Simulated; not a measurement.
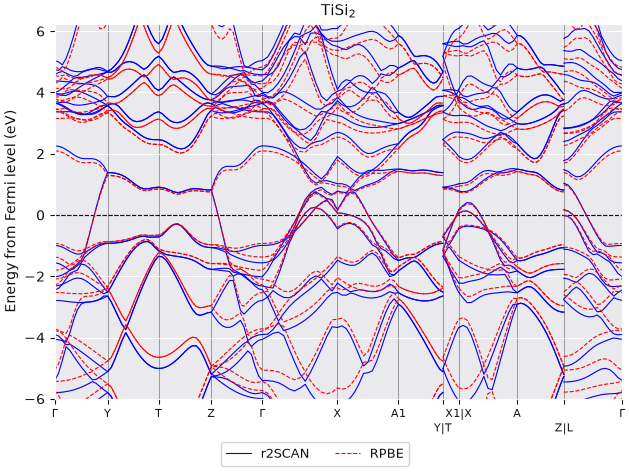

Band structures of TiSi₂, space group Fddd, 6 atoms in the primitive cell (a = 5.93 Å, b = 4.89 Å, c = 4.76 Å, α = 75.79°, β = 53.07°, γ = 51.14°), by two methods on the same cell. Each is counted from its own Fermi level.

> What changes from one method to the other?

Both give a metal. Levels within 1 eV of the Fermi level in either run differ by 0.05 eV on average and by 0.11 eV at most (between Γ and X). Filled levels 1 to 5 eV under it lie 0.20 eV deeper on average in r2SCAN than in RPBE.

Settings. r2SCAN: built-in PAW, no spin polarisation, no spin-orbit coupling, 7×7×7 k mesh, 500 eV cutoff, Fermi-Dirac smearing of 0.05 eV. RPBE: built-in PAW, no spin polarisation, no spin-orbit coupling, 7×7×7 k mesh, 420 eV cutoff, Fermi-Dirac smearing of 0.05 eV.

In reduced coordinates of the cell that was run, Y is (0.5, 0, 0.5), T is (1, 0.5, 0.5), Z is (0.5, 0.5, 0), X is (0, 0.413, 0.413), A1 is (0.5, 0.244, 0.744), X1 is (1, 0.587, 0.587), A is (0.5, 0.756, 0.256) and L is (0.5, 0.5, 0.5). Bands are joined in order of energy. The cell is at 5 GPa in RPBE and −0 GPa in r2SCAN. The PAW data sets were made with another functional. The k mesh is thin for a metal, so its Fermi level is uncertain. The cell is a database's computed one.

Wall time of the runs with 6 atoms in the input: RPBE band structure, 20 s on one thread of Intel Xeon at 2.3 GHz; r2SCAN band structure, 21 s on 2 threads of Arm Neoverse V2. Launch command of the longer: `dft run input.yaml --threads 2 --pin off --max-ram 5632MiB --backend cpu --events-out ev --progress --plain --runs-dir out`. This isn't a like-for-like benchmark. The hosts were shared with other jobs. The program was a development build.
